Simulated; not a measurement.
# Energy of TiSe₂ along an even scaling of the cell

System: TiSe₂ (P-3m1, 3 atoms in the cell).
Method: Kohn-Sham DFT of a periodic cell, exchange-only PBE, built-in PAW, no spin polarisation.

The 5 runs differ only in the geometry, by an even scaling of the cell at fixed fractional positions. The structure derives from an entry of the Crystallography Open Database.

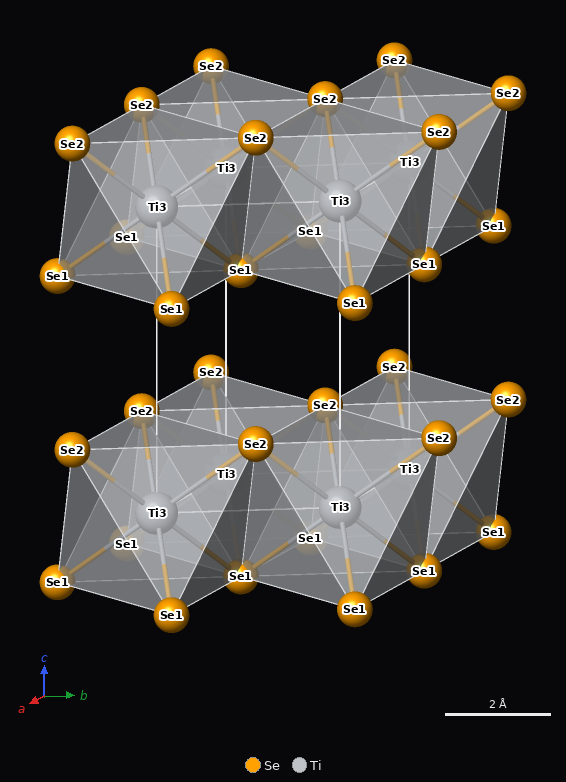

Figure 1. The structure of run 3 (polyhedral view of the cell of the calculation, seen slightly off an axis; polyhedra are completed across the faces of the cell; atoms are numbered from 1 in the order of the input).

### Input of run 3
```yaml
crystal:
  lattice:
    - [3.559417901, 0.0, 0.0]
    - [-1.7797089505, 3.082546325, 0.0]
    - [0.0, 0.0, 6.0437627482]
  atoms:
    - { symbol: Se, position: [0.6666666667, 0.3333333333, 0.7448] }
    - { symbol: Se, position: [0.3333333333, 0.6666666667, 0.2552] }
    - { symbol: Ti, position: [0.0, 0.0, 0.0] }
hamiltonian:
  xc: { exchange: pbe, correlation: none }
  pseudopotentials: { kind: paw }
kpoints:
  mp_grid: { grid: [9, 9, 5] }
scf:
  occupations: { method: fermi_dirac, width: 0.05 }
output:
  forces: true
  stress: true
  eigenvalues: true
```

Command:
```bash
dft run input.yaml --threads 2 --pin off --max-ram 5120MiB --backend cpu --events-out ev --progress --plain --runs-dir out
```

Lattice vectors (Å) and fractional positions of run 3:
```
   3.559418    0.000000    0.000000
  -1.779709    3.082546    0.000000
   0.000000    0.000000    6.043763
Se  0.666667  0.333333  0.744800
Se  0.333333  0.666667  0.255200
Ti  0.000000  0.000000  0.000000
```

Run 4 differs from it as follows:
```diff
-    - [3.559417901, 0.0, 0.0]
-    - [-1.7797089505, 3.082546325, 0.0]
-    - [0.0, 0.0, 6.0437627482]
+    - [3.5825316519, 0.0, 0.0]
+    - [-1.791265826, 3.1025634204, 0.0]
+    - [0.0, 0.0, 6.0830090605]
```

### Results, with one run withheld

```tsv
run	volume per atom (Å³)	free energy per atom, from the lowest run given (meV)	pressure (GPa)
1	20.804	168.38	17.99
2	21.671	84.13	13.30
3	22.104	50.95	11.26
4	22.538	?	?
5	22.971	0.00	7.69
```

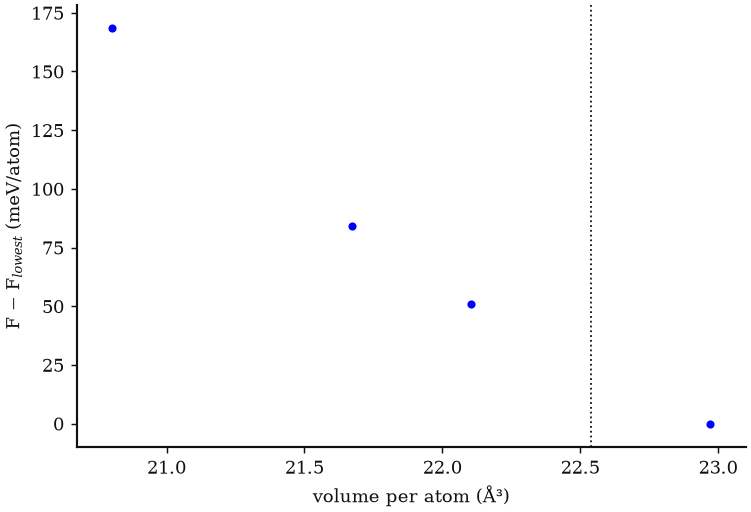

Figure 2. Free energy per atom of the runs given; the dotted line marks run 4.

Estimate the energy of run 4 from the others.

A quadratic polynomial in V^(−2/3) (the Birch–Murnaghan form), fitted to the 4 runs given, misses them by at most 0.02 meV per atom. With x = V^(−2/3) − 0.12789 Å⁻², it reads F = 68.597 + 19792 x + 7.779e+05 x² (meV per atom). At run 4 it gives 23.03 meV per atom, and the run itself gives 23.07. The slope of the fit gives a pressure −dF/dV of 9.39 GPa there, and the run prints 9.39 GPa. The fit has no minimum inside this range.

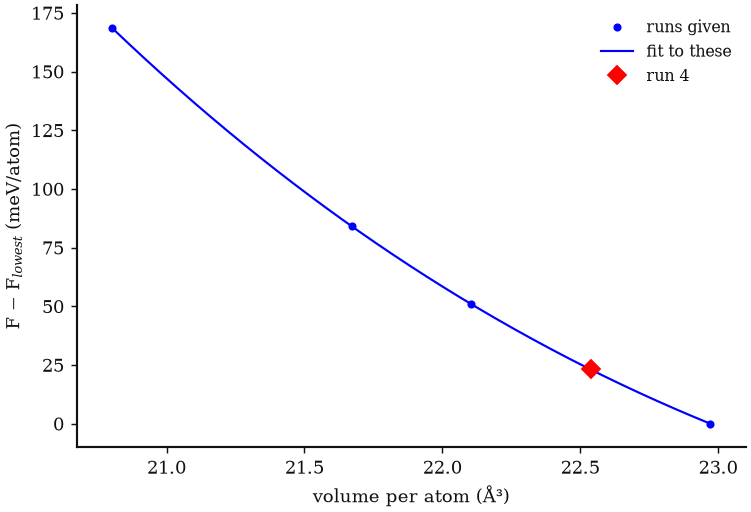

Figure 3. The fit and the withheld run.

### Output, shortened to warnings, some set-up lines, iterations and results (run 4)
```
Basis set: ecut = 420 eV, 1287 PW (Γ), exchange–correlation on 48×48×90 points (8 copies of the dense FFT grid, shifted against one another)
Symmetry: 12 space group operations
k-points: 50 of 405
Initial density: superposition of atomic densities (neutral atoms: chi_scale 0, normalization atom), corrected by the library's trained network
[...]
SCF iter   1: F=—  HF=-13324.255182 eV  |F-HF|=—  |Δ(HF+E_count)|=         —  Δρ=1.18e-2  dr2=2.17e-1  ethr=1.77e-3  ⟨swp⟩=5.8  Hψ=5099  notcnv=0
SCF iter   2: F=—  HF=-13324.328692 eV  |F-HF|=—  |Δ(HF+E_count)|=   7.35e-2  Δρ=2.55e-2  dr2=1.04e0  ethr=4.93e-4  ⟨swp⟩=2.6  Hψ=2286  notcnv=0  defer=1  recentre
SCF iter   3: F=—  HF=-13324.233688 eV  |F-HF|=—  |Δ(HF+E_count)|=   9.50e-2  Δρ=4.59e-3  dr2=3.16e-2  ethr=4.93e-4  ⟨swp⟩=2.0  Hψ=1903  notcnv=0
SCF iter   4: F=—  HF=-13324.230746 eV  |F-HF|=—  |Δ(HF+E_count)|=   2.94e-3  Δρ=2.75e-4  dr2=4.90e-5  ethr=7.19e-5  ⟨swp⟩=2.0  Hψ=1578  notcnv=0
SCF iter   5: F=—  HF=-13324.230800 eV  |F-HF|=—  |Δ(HF+E_count)|=   5.39e-5  Δρ=1.13e-4  dr2=1.86e-5  ethr=1.11e-7  ⟨swp⟩=2.5  Hψ=2566  notcnv=0
SCF iter   6: F=—  HF=-13324.230805 eV  |F-HF|=—  |Δ(HF+E_count)|=   4.80e-6  Δρ=4.44e-5  dr2=1.27e-6  ethr=4.22e-8  ⟨swp⟩=2.0  Hψ=1652  notcnv=0
SCF iter   7: F=-13324.230805 eV  HF=-13324.230805 eV  |F-HF|=8.54e-8  |Δ(HF+E_count)|=   5.26e-7  Δρ=1.22e-5  dr2=9.03e-8  ethr=2.27e-10  ⟨swp⟩=3.0  Hψ=5371  notcnv=0
SCF 1 converged in 7 iterations: F = -13324.230805 eV  dr2 = 9.03e-8
SCF converged after 7 iterations
Free energy (F): -13324.230805 eV
Harris-Foulkes:  -13324.230805 eV  (|F-HF|=8.54e-8)
Internal energy: -13324.223790 eV  (E = F + TS)
E sigma→0 (E₀):  -13324.227298 eV
Entropy (-TS):   -0.007015 eV (-2.338 meV/atom)
Fermi energy:    10.592268 eV
--- Per-component energies (eV) ---
  E_band       = -873.410891
  E_kinetic    = 509.054539
  E_local      = -5861.791901  (includes V_loc(G=0)·N_el)
  E_nonlocal   = -1198.018383
  E_hartree    = 2829.940515
  E_xc         = -279.021931
  E_vxc        = -288.431759  (∫ρ·V_xc dr)
  E_paw        = -4782.284249  (= ΣΔE_a)
  E_vpaw       = 305.896450  (= ΣTr[D̂ρ^β])
  E_aug_tail   = -0.001119  (compensation charges beyond the density's cutoff)
  E_ewald      = -4542.865416
  E_core_change = 0.764154  (= ΣΔE_core)
  E_smearing   = -0.007015  (= −TS)
  E_closure    = 0.000000  (closes the sum)
  Σ components = -13324.230805   (vs F -13324.230805, Δ=0.00e0)
--- Forces (eV/Å), atoms counted from 1 ---
  atom   1  Se     0.00000000     0.00000000    -0.24255546
  atom   2  Se    -0.00000000    -0.00000000     0.24255546
  atom   3  Ti     0.00000000    -0.00000000     0.00000000
  max |Σ_I F_I| component: 2.31e-18 eV/Å
--- Stress (GPa, compression-positive) ---
        9.588622      -0.000000       0.000000
       -0.000000       9.588622       0.000000
        0.000000       0.000000       8.998774
  P = ⅓ Tr σ = 9.3920 GPa (93.920 kbar)
```

Notes: Points of doubt noted for this run: forces on files of another functional.

Cost: 5 timed runs behind this (inputs of 3 atoms) took 2.4 to 2.8 s of wall time each (median 2.6 s), on 2 threads of Arm Neoverse V1. The hosts were shared, so the times are rough. The program was a development build.
